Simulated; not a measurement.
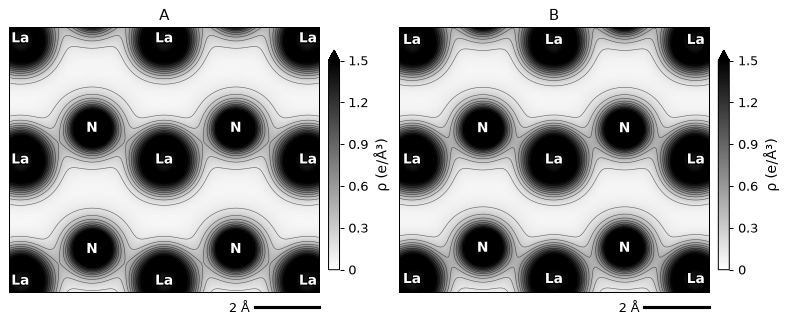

LaN. The valence charge density (pseudo) of two cells that differ in size, on the (010) plane of each (indices in the axes of the calculation cell), at one length scale and on one colour scale; one has 17.9 and the other 18.7 Å³ an atom.

Method: Kohn-Sham DFT of a periodic cell, r2SCAN, built-in PAW.

Core electrons are frozen (PAW), and the valence fields are smoothed inside the atomic spheres.

The larger cell:

```
CELL_PARAMETERS angstrom
4.45848 0.00000 0.00000
0.00000 4.45848 0.00000
0.00000 0.00000 3.75611
ATOMIC_POSITIONS crystal
La 0.00000 0.50000 0.73851
La 0.50000 0.00000 0.26149
N 0.00000 0.00000 0.00000
N 0.50000 0.50000 0.00000
```

The smaller cell: a = 4.398 Å, b = 4.398 Å, c = 3.705 Å, α = 90.00°, β = 90.00°, γ = 90.00°.

Q: Which is the denser cell? Describe the effect of the change.

A: Panel B is the smaller cell, by 4 % in volume. From the larger cell to the smaller, the shortest La–N contact goes from 2.44 to 2.40 Å, and the density at its midpoint from 0.48 to 0.51 e/Å³; the pressure goes from −0.9 to 4.0 GPa.

Wall-clock times with 4 atoms in the input: r2SCAN single point, 8.6 s; r2SCAN band structure, 16 s. They ran on 2 threads of Arm Neoverse V1. The times give a sense of scale, and aren't a controlled comparison. The hosts were shared, and the program was a development build.
